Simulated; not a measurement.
**From Si to Sn**

System: Si (4 atoms in the cell).
Method of run A: DFT r2SCAN, scalar-relativistic, plane waves, PAW, no spin polarisation.
System of run B: Sn (4 atoms in the cell).

On run A: The structure was made by swapping elements on the sites of another compound; it need not be a known phase. On run B: The structure was made by swapping elements on the sites of another compound; it need not be a known phase. It belongs to a series of runs on one base structure; here: C -> Sn on all its sites. Text and figures count atoms from 1; the logs count them from 0 in places.

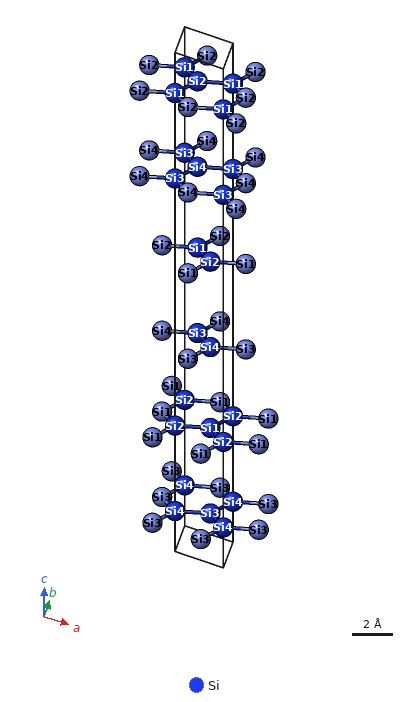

Figure 1. The input geometry (ball-and-stick view of the cell 3 times as large as that of the calculation, set on its symmetry axes, seen at an oblique angle; neighbours outside the cell are drawn fainter; atoms are numbered from 1 in the order of the input). An atom can appear more than once, as a periodic image. Near neighbours in the periodic cell (some may lie outside the picture): Si has 3 Si at 1.80 Å.

### The input, run A
```yaml
crystal:
  lattice:
    - [1.5578458706, 0.8994227328, 9.1923889793]
    - [-1.5578458706, 0.8994227328, 9.1923889793]
    - [0.0, -1.7988454655, 9.1923889793]
  atoms:
    - { symbol: Si, position: [0.9189791265, 0.9189791265, 0.9189791265] }
    - { symbol: Si, position: [0.2523091569, 0.2523091569, 0.2523091569] }
    - { symbol: Si, position: [0.7476908431, 0.7476908431, 0.7476908431] }
    - { symbol: Si, position: [0.0810208735, 0.0810208735, 0.0810208735] }
basis:
  ecutwfc: 500
kpoints:
  mp_grid: { grid: [6, 6, 6] }
hamiltonian:
  xc: r2scan
scf:
  occupations: { method: gaussian, width: 0.1 }
output:
  forces: true
  stress: true
  eigenvalues: true
```

Command:
```bash
dft run input.yaml --threads 1 --pin off --max-ram 2560MiB --backend cpu --events-out ev --progress --plain --runs-dir out
```

Hardware: 1 thread of AMD EPYC (Zen 3), 192 GiB of memory available, shared host.

### Output, shortened to warnings, some set-up lines, iterations and results (run A)
```
Basis set: ecut = 500 eV, 1977 PW (Γ), FFT grids on a1−a3, a2−a3, a3, exchange–correlation on 96×96×288 points (64 copies of the dense FFT grid, shifted against one another)
Symmetry: 12 space group operations
k-points: 32 of 216
Initial density: superposition of atomic densities (neutral atoms: chi_scale 0, normalization atom), corrected by the library's trained network
[...]
SCF iter   1: F=—  HF=-2537.830448 eV  |F-HF|=—  |Δ(HF+E_count)|=         —  Δρ=6.61e-3  dr2=1.75e-2  dr2_τ=1.77e-1  ethr=1.77e-3  ⟨swp⟩=8.3  Hψ=3276  notcnv=0
SCF iter   2: F=—  HF=-2537.897038 eV  |F-HF|=—  |Δ(HF+E_count)|=   6.66e-2  Δρ=1.35e-3  dr2=2.21e-3  dr2_τ=3.29e-5  ethr=1.09e-4  ⟨swp⟩=2.0  Hψ=1024  notcnv=0
SCF iter   3: F=—  HF=-2537.896979 eV  |F-HF|=—  |Δ(HF+E_count)|=   5.98e-5  Δρ=4.53e-4  dr2=3.68e-4  dr2_τ=4.13e-6  ethr=1.38e-5  ⟨swp⟩=2.1  Hψ=634  notcnv=0
SCF iter   4: F=—  HF=-2537.897068 eV  |F-HF|=—  |Δ(HF+E_count)|=   8.91e-5  Δρ=2.49e-4  dr2=1.53e-4  dr2_τ=1.20e-6  ethr=2.30e-6  ⟨swp⟩=2.0  Hψ=538  notcnv=0
SCF iter   5: F=—  HF=-2537.897056 eV  |F-HF|=—  |Δ(HF+E_count)|=   1.16e-5  Δρ=6.23e-5  dr2=5.98e-6  dr2_τ=4.65e-8  ethr=9.56e-7  ⟨swp⟩=2.6  Hψ=548  notcnv=0
SCF iter   6: F=—  HF=-2537.897057 eV  |F-HF|=—  |Δ(HF+E_count)|=   5.41e-7  Δρ=1.81e-5  dr2=3.93e-7  dr2_τ=5.27e-9  ethr=3.74e-8  ⟨swp⟩=2.3  Hψ=589  notcnv=0
SCF iter   7: F=-2537.897057 eV  HF=-2537.897057 eV  |F-HF|=1.22e-9  |Δ(HF+E_count)|=   1.37e-7  Δρ=2.87e-6  dr2=9.04e-9  dr2_τ=1.01e-10  ethr=6.25e-10  ⟨swp⟩=7.0  Hψ=2308  …
SCF 1 converged in 7 iterations: F = -2537.897057 eV  dr2 = 9.04e-9
SCF converged after 7 iterations
Free energy (F): -2537.897057 eV
Harris-Foulkes:  -2537.897057 eV  (|F-HF|=1.22e-9)
Internal energy: -2537.891793 eV  (E = F + TS)
E sigma→0 (E₀):  -2537.894425 eV
Entropy (-TS):   -0.005264 eV (-1.316 meV/atom)
Fermi energy:    5.905893 eV
--- Per-component energies (eV) ---
  E_band       = -5.833156
  E_kinetic    = 206.029841
  E_local      = -379.502861  (includes V_loc(G=0)·N_el)
  E_nonlocal   = 136.872115
  E_hartree    = 129.945052
  E_xc         = -224.449682
  E_vxc        = -223.990025  (∫ρ·V_xc dr)
  E_paw        = -2084.097302  (= ΣΔE_a)
  E_vpaw       = -14.491254  (= ΣTr[D̂ρ^β])
  E_aug_tail   = 0.000018  (compensation charges beyond the density's cutoff)
  E_vtau       = 9.357974  (kinetic-family band-sum trace: ∫τ·v_τ [+ j·A + Jᵃ·Aᵃ] dr)
  E_ewald      = -322.383242
  E_core_change = -0.305732  (= ΣΔE_core)
  E_smearing   = -0.005264  (= −TS)
  E_closure    = 0.000000  (closes the sum)
  Σ components = -2537.897057   (vs F -2537.897057, Δ=0.00e0)
--- Forces (eV/Å), atoms counted from 1 ---
  atom   1  Si     0.00000000     0.00000000     0.01023782
  atom   2  Si     0.00000000    -0.00000000    -0.00689433
  atom   3  Si     0.00000000     0.00000000     0.00689433
  atom   4  Si     0.00000000    -0.00000000    -0.01023782
  max |Σ_I F_I| component: 9.25e-18 eV/Å
--- Stress (GPa, compression-positive) ---
      174.128048      -0.000000       0.000000
        0.000000     174.128048      -0.000000
        0.000000      -0.000000      -1.356318
  P = ⅓ Tr σ = 115.6333 GPa (1156.333 kbar)
```

The input of run B differs as follows (lines with − go, lines with + come):
```diff
-    - [1.5578458706, 0.8994227328, 9.1923889793]
-    - [-1.5578458706, 0.8994227328, 9.1923889793]
-    - [0.0, -1.7988454655, 9.1923889793]
+    - [1.809541048, 1.0447390112, 10.6775679812]
+    - [-1.809541048, 1.0447390112, 10.6775679812]
+    - [0.0, -2.0894780224, 10.6775679812]
-    - { symbol: Si, position: [0.9189791265, 0.9189791265, 0.9189791265] }
-    - { symbol: Si, position: [0.2523091569, 0.2523091569, 0.2523091569] }
-    - { symbol: Si, position: [0.7476908431, 0.7476908431, 0.7476908431] }
-    - { symbol: Si, position: [0.0810208735, 0.0810208735, 0.0810208735] }
+    - { symbol: Sn, position: [0.9189791265, 0.9189791265, 0.9189791265] }
+    - { symbol: Sn, position: [0.2523091569, 0.2523091569, 0.2523091569] }
+    - { symbol: Sn, position: [0.7476908431, 0.7476908431, 0.7476908431] }
+    - { symbol: Sn, position: [0.0810208735, 0.0810208735, 0.0810208735] }
```

What does this change do to the results?

The total energies belong to different systems, so their difference says nothing on which is more stable or more accurate. The pressure goes from 115.63 to 98.05 GPa. The volume per atom goes from 19.32 to 30.28 Å³. The SCF takes 8 iterations against 7. The plane waves at Γ go from 1977 to 3105. On the same kind of shared host run B took about 3.3 times as long.

### Output, shortened to warnings, some set-up lines, iterations and results (run B)
```
Basis set: ecut = 500 eV, 3105 PW (Γ), FFT grids on a1−a3, a2−a3, a3, exchange–correlation on 108×108×320 points (64 copies of the dense FFT grid, shifted against one another)
Symmetry: 12 space group operations
k-points: 32 of 216
Initial density: superposition of atomic densities (neutral atoms: chi_scale 0, normalization atom), corrected by the library's trained network
[...]
SCF iter   1: F=—  HF=-24129.897841 eV  |F-HF|=—  |Δ(HF+E_count)|=         —  Δρ=3.43e-3  dr2=8.59e-3  dr2_τ=1.69e-1  ethr=1.77e-3  ⟨swp⟩=9.0  Hψ=6029  notcnv=0  defer=1
SCF iter   2: F=—  HF=-24130.057970 eV  |F-HF|=—  |Δ(HF+E_count)|=   1.60e-1  Δρ=2.21e-3  dr2=4.12e-3  dr2_τ=8.39e-5  ethr=1.53e-5  ⟨swp⟩=2.9  Hψ=2437  notcnv=0  defer=61
SCF iter   3: F=—  HF=-24130.063006 eV  |F-HF|=—  |Δ(HF+E_count)|=   5.04e-3  Δρ=5.44e-4  dr2=1.22e-3  dr2_τ=2.35e-5  ethr=7.35e-6  ⟨swp⟩=2.9  Hψ=2268  notcnv=0  defer=61
SCF iter   4: F=—  HF=-24130.062728 eV  |F-HF|=—  |Δ(HF+E_count)|=   2.77e-4  Δρ=2.34e-4  dr2=1.09e-4  dr2_τ=3.12e-6  ethr=2.18e-6  ⟨swp⟩=3.0  Hψ=1956  notcnv=0  defer=61
SCF iter   5: F=—  HF=-24130.062720 eV  |F-HF|=—  |Δ(HF+E_count)|=   7.91e-6  Δρ=1.15e-4  dr2=2.32e-5  dr2_τ=3.39e-7  ethr=1.94e-7  ⟨swp⟩=3.0  Hψ=2030  notcnv=0  defer=61
SCF iter   6: F=—  HF=-24130.062716 eV  |F-HF|=—  |Δ(HF+E_count)|=   4.05e-6  Δρ=4.27e-5  dr2=2.65e-6  dr2_τ=1.49e-7  ethr=4.13e-8  ⟨swp⟩=3.0  Hψ=2150  notcnv=0  defer=61
SCF iter   7: F=—  HF=-24130.062718 eV  |F-HF|=—  |Δ(HF+E_count)|=   1.82e-6  Δρ=1.54e-5  dr2=3.97e-7  dr2_τ=7.86e-9  ethr=4.73e-9  ⟨swp⟩=2.0  Hψ=1273  notcnv=0  defer=61
SCF iter   8: F=-24130.062718 eV  HF=-24130.062718 eV  |F-HF|=1.82e-9  |Δ(HF+E_count)|=   1.42e-7  Δρ=2.89e-6  dr2=1.35e-8  dr2_τ=2.20e-10  ethr=1.79e-10  ⟨swp⟩=12.1  Hψ=5508 …
SCF 1 converged in 8 iterations: F = -24130.062718 eV  dr2 = 1.35e-8
SCF converged after 8 iterations
Free energy (F): -24130.062718 eV
Harris-Foulkes:  -24130.062718 eV  (|F-HF|=1.82e-9)
Internal energy: -24130.062650 eV  (E = F + TS)
E sigma→0 (E₀):  -24130.062684 eV
Entropy (-TS):   -0.000068 eV (-0.017 meV/atom)
Fermi energy:    9.489929 eV
--- Per-component energies (eV) ---
  E_band       = -547.880129
  E_kinetic    = 808.188600
  E_local      = -7159.563811  (includes V_loc(G=0)·N_el)
  E_nonlocal   = -123.836472
  E_hartree    = 3905.481864
  E_xc         = -1523.082485
  E_vxc        = -452.564868  (∫ρ·V_xc dr)
  E_paw        = -16640.303746  (= ΣΔE_a)
  E_vpaw       = -1460.078839  (= ΣTr[D̂ρ^β])
  E_aug_tail   = -0.000001  (compensation charges beyond the density's cutoff)
  E_vtau       = 29.000495  (kinetic-family band-sum trace: ∫τ·v_τ [+ j·A + Jᵃ·Aᵃ] dr)
  E_ewald      = -3399.887878
  E_core_change = 2.941279  (= ΣΔE_core)
  E_smearing   = -0.000068  (= −TS)
  E_closure    = 0.000000  (closes the sum)
  Σ components = -24130.062718   (vs F -24130.062718, Δ=0.00e0)
--- Forces (eV/Å), atoms counted from 1 ---
  atom   1  Sn    -0.00000000     0.00000000     0.00978548
  atom   2  Sn     0.00000000     0.00000000     0.01277324
  atom   3  Sn    -0.00000000     0.00000000    -0.01277324
  atom   4  Sn     0.00000000     0.00000000    -0.00978548
  max |Σ_I F_I| component: 3.47e-18 eV/Å
--- Stress (GPa, compression-positive) ---
      147.347066       0.000000      -0.000000
        0.000000     147.347066       0.000000
       -0.000000       0.000000      -0.554477
  P = ⅓ Tr σ = 98.0466 GPa (980.466 kbar)
```

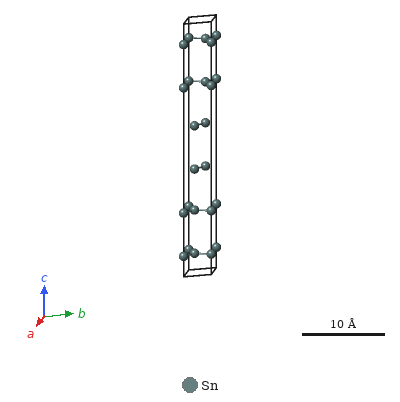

Figure 2. The input structure of run B (ball-and-stick view of the cell 3 times as large as that of the calculation, set on its symmetry axes, seen slightly off an axis). An atom can appear more than once, as a periodic image.

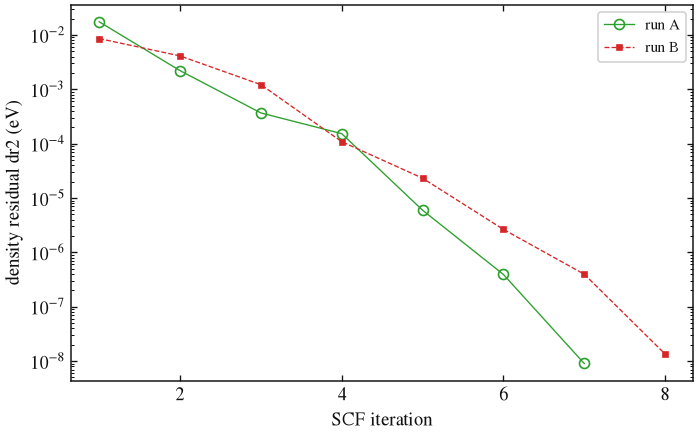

Figure 3. Convergence of the two runs: density residual dr2 against the SCF iteration. Run A takes 7 iterations in all, and run B takes 8.

### The two runs side by side

| quantity | run A | run B |
| --- | --- | --- |
| outcome | converged | converged |
| free energy per atom (eV) | −634.4743 | −6032.5157 |
| energy per atom, smearing taken to zero (eV) | −634.4736 | −6032.5157 |
| pressure (GPa) | 115.63 | 98.05 |
| volume per atom (Å³) | 19.32 | 30.28 |
| largest force (eV/Å) | 0.010 | 0.013 |
| SCF iterations | 7 | 8 |
| irreducible k-points | 32 | 32 |
| plane waves at Γ | 1977 | 3105 |
| wall time (shared host) | 5.9 s | 19 s |
